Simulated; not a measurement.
## CoO: a changed input and its effect

System: CoO (4 atoms in the cell, total charge +0.5).
Method of the first run: DFT PBE+U, scalar-relativistic, plane waves, PAW, Ueff = 3.32 eV on Co d, spin-polarised.

The structure derives from a Materials Project entry. Text and figures count atoms from 1; the logs count them from 0 in places.

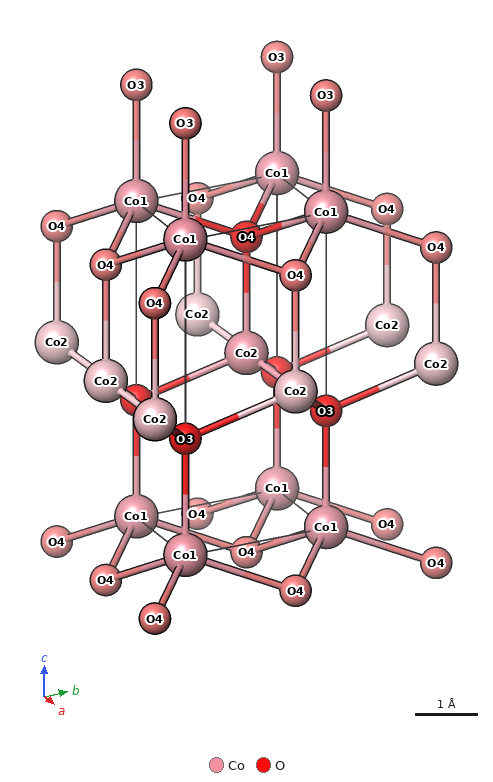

**Figure 1.** The input geometry (ball-and-stick view of the cell of the calculation, seen slightly off an axis; neighbours outside the cell are drawn fainter; atoms are numbered from 1 in the order of the input).

### The input, the first run
```yaml
crystal:
  lattice:
    - [3.1976457435, 0.0, 0.0]
    - [-1.5988228718, 2.7692424462, 0.0]
    - [0.0, 0.0, 5.22870971]
  atoms:
    - { symbol: Co, position: [0.0, 0.0, 0.00347414], spin: -2.37 }
    - { symbol: Co, position: [0.33333333, 0.66666667, 0.50336241], spin: 2.37 }
    - { symbol: O, position: [0.0, 0.0, 0.37160885], spin: 0.1 }
    - { symbol: O, position: [0.33333333, 0.66666667, 0.8715556], spin: -0.1 }
magnetization:
  spin_polarized: true
total_charge: 0.5
basis:
  ecutwfc: 500
  fft_grid_basis: typed
kpoints:
  mp_grid: { grid: [12, 12, 6] }
hamiltonian:
  xc: pbe
  hubbard: { sites: [{ species: Co, l: d, u_eff: 3.32 }] }
  pseudopotentials: { kind: paw }
scf:
  occupations: { method: gaussian, width: 0.05 }
output:
  forces: true
  stress: true
  eigenvalues: true
  bader: true
  write_density: true
  volumetric_format: npy
  populations: true
```

Launched with:
```bash
dft run input.yaml --threads 2 --pin off --max-ram 4096MiB --backend cpu --events-out ev --progress --plain --runs-dir out
```

Hardware: 2 threads of Arm Neoverse N1, 98 GiB of memory available, shared host.

### Output, shortened to warnings, some set-up lines, iterations and results (the first run)
```
Basis set: ecut = 500 eV, 1165 PW (Γ), exchange–correlation on 48×48×80 points (8 copies of the dense FFT grid, shifted against one another)
Symmetry: 6 space group operations
k-points: 100 of 864 (time reversal used)
Initial density: superposition of atomic densities (chi_scale 0.1, normalization cell, long waves kept (reshape's long-wave potential 0.00 eV rms))
[...]
SCF iter   1: F=—  HF=-11397.755869 eV  |F-HF|=—  |Δ(HF+E_count)|=         —  Δρ=3.34e-1 (↑3.34e-1 ↓3.34e-1)  dr2=1.30e2  dr2_m=8.52e0  M=0.002 μB ∫|m|=1.802 μB  β_m=0.30  …
SCF iter   2: F=—  HF=-11387.359039 eV  |F-HF|=—  |Δ(HF+E_count)|=    1.04e1  Δρ=1.47e-1 (↑1.47e-1 ↓1.47e-1)  dr2=1.09e1  dr2_m=4.73e0  M=0.000 μB ∫|m|=5.757 μB  β_m=1.00  …
SCF iter   3: F=—  HF=-11385.405470 eV  |F-HF|=—  |Δ(HF+E_count)|=    1.95e0  Δρ=5.13e-2 (↑5.13e-2 ↓5.13e-2)  dr2=2.79e0  dr2_m=3.58e-2  M=0.001 μB ∫|m|=5.736 μB  β_m=0.30  …
SCF iter   4: F=—  HF=-11387.197495 eV  |F-HF|=—  |Δ(HF+E_count)|=    1.79e0  Δρ=7.23e-2 (↑7.20e-2 ↓7.23e-2)  dr2=5.04e0  dr2_m=6.04e-1  M=0.000 μB ∫|m|=4.811 μB  β_m=0.30  …
SCF iter   5: F=—  HF=-11386.957720 eV  |F-HF|=—  |Δ(HF+E_count)|=   2.40e-1  Δρ=2.15e-2 (↑2.13e-2 ↓2.15e-2)  dr2=3.42e-1  dr2_m=5.16e-2  M=0.002 μB ∫|m|=5.568 μB  β_m=0.30  …
[... 13 lines ...]
SCF iter   1: F=—  HF=-11388.101011 eV  |F-HF|=—  |Δ(HF+E_count)|=         —  Δρ=6.84e-6 (↑6.67e-6 ↓6.84e-6)  dr2=2.12e-8  dr2_m=7.70e-9  M=0.000 μB ∫|m|=5.385 μB  …
SCF iter   2: F=—  HF=-11388.093359 eV  |F-HF|=—  |Δ(HF+E_count)|=   7.65e-3  Δρ=1.00e-3 (↑1.00e-3 ↓9.69e-4)  dr2=8.30e-4  dr2_m=7.30e-5  M=0.000 μB ∫|m|=5.382 μB  …
SCF iter   3: F=—  HF=-11388.101007 eV  |F-HF|=—  |Δ(HF+E_count)|=   7.65e-3  Δρ=2.70e-5 (↑2.70e-5 ↓2.58e-5)  dr2=4.68e-7  dr2_m=6.52e-8  M=0.000 μB ∫|m|=5.385 μB  …
SCF iter   4: F=-11388.101012 eV  HF=-11388.101012 eV  |F-HF|=2.56e-10  |Δ(HF+E_count)|=   4.13e-6  Δρ=1.02e-6 (↑9.46e-7 ↓1.02e-6)  dr2=8.57e-10  dr2_m=8.15e-11  M=0.000 μB …
SCF 2 converged in 4 iterations: F = -11388.101012 eV  dr2 = 8.57e-10
an SCF along what the orbitals of the run's state read of its open shells (or to have them read: on a GPU, or by another smearing), with 3 of the crystal's symmetry operations given up (152 k-points in place of 100), reached no lower state that the run goes on to. This is no proof of a minimum
SCF converged after 17 iterations
Magnetization: 0.0001 μB (22.7501 up, 22.7499 down)
Absolute magnetization: 5.3836 μB (∫|ρ↑−ρ↓|, with the PAW one-centre terms)
Spin contamination: 2.8391 ħ² per cell (⟨S²⟩ above its minimum at these occupations)
Per-site moments (μB) at R_I (Å): [(-2.340266815231017, 0.7940086822655766), (2.3404459349693627, 0.7941348144299109), (-0.02266838743716705, 0.7940086822655766), (0.022800105274243514, 0.7941348144299109)]
Free energy (F): -11388.101011 eV
Harris-Foulkes:  -11388.101011 eV  (|F-HF|=2.17e-8)
Internal energy: -11388.098705 eV  (E = F + TS)
E sigma→0 (E₀):  -11388.099858 eV
Entropy (-TS):   -0.002306 eV (-0.577 meV/atom)
Fermi energy:    9.650495 eV
--- Per-component energies (eV) ---
  E_band       = -779.841076
  E_kinetic    = 1227.405775
  E_local      = -7776.208756  (includes V_loc(G=0)·N_el)
  E_nonlocal   = 1017.845679
  E_hartree    = 3199.549222
  E_xc         = -453.002616
  E_vxc        = -581.828242  (∫ρ·V_xc dr)
  E_hubbard    = 1.616969  (on-site DFT+U / exact-exchange correction)
  E_vhub       = -20.779518  (the Hubbard potential's part of the band-sum identity)
  E_paw        = -3346.990326  (= ΣΔE_a)
  E_vpaw       = -1045.385374  (= ΣTr[D̂ρ^β])
  E_aug_tail   = 0.002145  (compensation charges beyond the density's cutoff)
  E_ewald      = -5258.316798
  E_smearing   = -0.002306  (= −TS)
  E_closure    = -0.000000  (closes the sum)
  E_deformation_potential = 8.813199  (in the stress; not in F)
  Σ components = -11388.101011   (vs F -11388.101011, Δ=0.00e0)
--- Forces (eV/Å), atoms counted from 1 ---
  atom   1  Co     0.00000000    -0.00000000    -0.31734116
  atom   2  Co     0.00000000    -0.00000000    -0.30700290
  atom   3  O     -0.00000000     0.00000000     0.31115956
  atom   4  O     -0.00000000     0.00000000     0.31314133
  max |Σ_I F_I| component: 4.32e-5 eV/Å
--- Stress (GPa, compression-positive) ---
        8.332064      -0.000000      -0.000000
       -0.000000       8.332064       0.000000
       -0.000000       0.000000      11.084294
  P = ⅓ Tr σ = 9.2495 GPa (92.495 kbar)
Occupation matrices written to [file]
--- Löwdin populations: 4 sites ---
  site symbol       q [e]    m [muB]
     0     Co     15.7262    -2.5595
     1     Co     15.7261     2.5595
     2      O      6.9074     0.0031
     3      O      6.9074    -0.0030
  spilling = 0.005120 (of n_electrons = 45.500000)
--- Bader charges: 4 sites ---
[...]
```

For the second run the input was changed thus:
```diff
-    - { symbol: Co, position: [0.0, 0.0, 0.00347414], spin: -2.37 }
+    - { symbol: Co, position: [0.0090277397, 0.0180554794, 0.00347414], spin: -2.37 }
-total_charge: 0.5
```

What does this change do to the results?

The total energies belong to different systems, so their difference says nothing on which is more stable or more accurate. A gap of 1.10 eV opens on the mesh, where the first run has none. The pressure goes from 9.25 to 9.83 GPa. The largest force goes from 0.317 to 0.482 eV/Å. A charged cell is computed with a uniform neutralising background, so its energy and pressure depend on the cell and aren't those of a real crystal. The irreducible k-points go from 100 to 242. On the same kind of shared host the second run took about 1.6 times as long.

### Output, shortened to warnings, some set-up lines, iterations and results (the second run)
```
Basis set: ecut = 500 eV, 1165 PW (Γ), exchange–correlation on 48×48×80 points (8 copies of the dense FFT grid, shifted against one another)
Symmetry: 2 space group operations
k-points: 242 of 864 (time reversal used)
Initial density: superposition of atomic densities (chi_scale 0.1, normalization cell, long waves kept (reshape's long-wave potential 0.00 eV rms))
[...]
SCF iter   1: F=—  HF=-11385.267638 eV  |F-HF|=—  |Δ(HF+E_count)|=         —  Δρ=2.02e-1 (↑2.02e-1 ↓2.02e-1)  dr2=5.13e1  dr2_m=2.58e0  M=0.004 μB ∫|m|=3.082 μB  β_m=0.30  …
SCF iter   2: F=—  HF=-11380.723677 eV  |F-HF|=—  |Δ(HF+E_count)|=    4.54e0  Δρ=8.28e-2 (↑8.28e-2 ↓8.22e-2)  dr2=2.47e0  dr2_m=1.65e0  M=-0.005 μB ∫|m|=5.247 μB  β_m=1.00  …
SCF iter   3: F=—  HF=-11380.829461 eV  |F-HF|=—  |Δ(HF+E_count)|=   1.06e-1  Δρ=3.66e-2 (↑3.65e-2 ↓3.66e-2)  dr2=1.12e0  dr2_m=3.79e-2  M=0.000 μB ∫|m|=5.332 μB  β_m=1.00  …
SCF iter   4: F=—  HF=-11382.116939 eV  |F-HF|=—  |Δ(HF+E_count)|=    1.29e0  Δρ=3.87e-2 (↑3.85e-2 ↓3.87e-2)  dr2=1.51e0  dr2_m=1.50e-2  M=-0.000 μB ∫|m|=5.242 μB  β_m=0.30  …
SCF iter   5: F=—  HF=-11382.283884 eV  |F-HF|=—  |Δ(HF+E_count)|=   1.67e-1  Δρ=1.53e-2 (↑1.53e-2 ↓1.52e-2)  dr2=1.25e-1  dr2_m=3.56e-2  M=0.000 μB ∫|m|=5.447 μB  β_m=0.41  …
[... 11 lines ...]
SCF 1 converged in 16 iterations: F = -11383.124095 eV  dr2 = 8.71e-8
SCF iter   1: F=—  HF=-11383.124095 eV  |F-HF|=—  |Δ(HF+E_count)|=         —  Δρ=1.25e-5 (↑1.25e-5 ↓7.08e-6)  dr2=8.72e-8  dr2_m=9.97e-9  M=0.000 μB ∫|m|=5.589 μB  …
SCF iter   2: F=—  HF=-11383.124095 eV  |F-HF|=—  |Δ(HF+E_count)|=   2.16e-7  Δρ=1.75e-5 (↑1.68e-5 ↓1.75e-5)  dr2=4.34e-7  dr2_m=9.34e-9  M=0.000 μB ∫|m|=5.589 μB  β_m=0.30  …
SCF iter   3: F=-11383.124095 eV  HF=-11383.124095 eV  |F-HF|=1.37e-8  |Δ(HF+E_count)|=   6.41e-8  Δρ=8.63e-6 (↑8.63e-6 ↓5.92e-6)  dr2=6.19e-8  dr2_m=6.25e-9  M=0.000 μB …
SCF 2 converged in 3 iterations: F = -11383.124095 eV  dr2 = 6.19e-8
SCF converged after 16 iterations
Magnetization: 0.0000 μB (23.0000 up, 23.0000 down)
Absolute magnetization: 5.5843 μB (∫|ρ↑−ρ↓|, with the PAW one-centre terms)
Spin contamination: 2.9179 ħ² per cell (⟨S²⟩ above its minimum at these occupations)
Per-site moments (μB) at R_I (Å): [(-2.366636996173624, 0.7936708680192968), (2.367957444785553, 0.7941348144299109), (0.0998244930297825, 0.7942765123916941), (-0.10034718282725837, 0.7936708680192968)]
Free energy (F): -11383.124095 eV
Harris-Foulkes:  -11383.124095 eV  (|F-HF|=1.76e-8)
Internal energy: -11383.124095 eV  (E = F + TS)
E sigma→0 (E₀):  -11383.124095 eV
Fermi energy:    10.842731 eV
--- Per-component energies (eV) ---
  E_band       = -761.611432
  E_kinetic    = 1238.201424
  E_local      = -7801.309812  (includes V_loc(G=0)·N_el)
  E_nonlocal   = 1028.414383
  E_hartree    = 3220.926418
  E_xc         = -457.813397
  E_vxc        = -588.194090  (∫ρ·V_xc dr)
  E_hubbard    = 1.312171  (on-site DFT+U / exact-exchange correction)
  E_vhub       = -21.692120  (the Hubbard potential's part of the band-sum identity)
  E_paw        = -3354.921540  (= ΣΔE_a)
  E_vpaw       = -1058.878190  (= ΣTr[D̂ρ^β])
  E_aug_tail   = 0.002164  (compensation charges beyond the density's cutoff)
  E_ewald      = -5257.935905
  E_smearing   = -0.000000  (= −TS)
  E_closure    = -0.000000  (closes the sum)
  Σ components = -11383.124095   (vs F -11383.124095, Δ=0.00e0)
--- Forces (eV/Å), atoms counted from 1 ---
  atom   1  Co     0.00000000    -0.47191488    -0.09648849
  atom   2  Co    -0.00000000     0.00832217    -0.12007495
  atom   3  O      0.00000000    -0.00332102     0.11787083
  atom   4  O     -0.00000000     0.46691129     0.09871493
  max |Σ_I F_I| component: 2.23e-5 eV/Å
--- Stress (GPa, compression-positive) ---
        8.209108      -0.000000       0.000000
       -0.000000      11.113248      -1.090585
        0.000000      -1.092036      10.165558
  P = ⅓ Tr σ = 9.8293 GPa (98.293 kbar)
Occupation matrices written to [file]
--- Löwdin populations: 4 sites ---
  site symbol       q [e]    m [muB]
     0     Co     15.8372    -2.5852
     1     Co     15.8365     2.5857
     2      O      7.0248     0.1542
     3      O      7.0244    -0.1549
  spilling = 0.006025 (of n_electrons = 46.000000)
--- Bader charges: 4 sites ---
  site symbol  charge [e]  shift [e]    m [muB]
     0     Co      1.2345     0.0019    -2.6306
     1     Co      1.2350     0.0019     2.6313
     2      O     -1.2349     0.0019     0.1305
     3      O     -1.2346     0.0019    -0.1312
  estimated error of the sums over rays = 3.8e-4 e
```

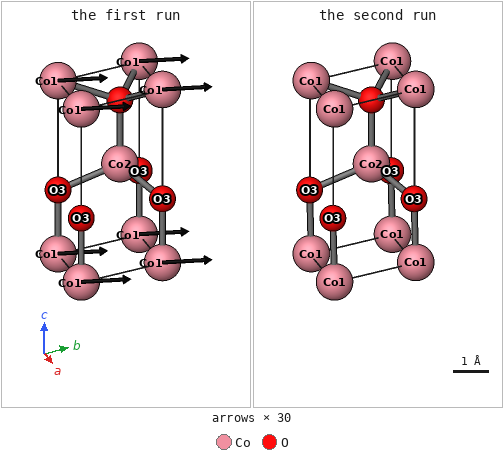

**Figure 2.** The two input geometries at one scale (ball-and-stick view of the cell of the calculation, seen slightly off an axis). The black arrows on the first give the shifts of the atoms relative to the cell, magnified 30 times. The atom that moves furthest is a Co atom (0.050 Å). O stays in place. The lattice vectors keep their values. Among the contacts that change: Co–O 1.971 → 1.924 Å, Co–O 1.971 → 1.995 Å.

### The two runs side by side

| quantity | the first run | the second run |
| --- | --- | --- |
| outcome | converged | converged |
| free energy per atom (eV) | −2847.0253 | −2845.7810 |
| energy per atom, smearing taken to zero (eV) | −2847.0250 | −2845.7810 |
| gap on the mesh (eV) | 0.00 | 1.10 |
| net moment of the cell (μB) | 0.00 | 0.00 |
| absolute moment of the cell (μB) | 5.38 | 5.58 |
| pressure (GPa) | 9.25 | 9.83 |
| largest force (eV/Å) | 0.317 | 0.482 |
| irreducible k-points | 100 | 242 |
| plane waves at Γ | 1165 | 1165 |
| wall time (shared host) | 3 min | 4.7 min |

For the second run: Warnings: the search outside the symmetry group is no proof of a minimum. The cell is under a pressure of 9.8 GPa at this level, so it is not at its volume of zero pressure.
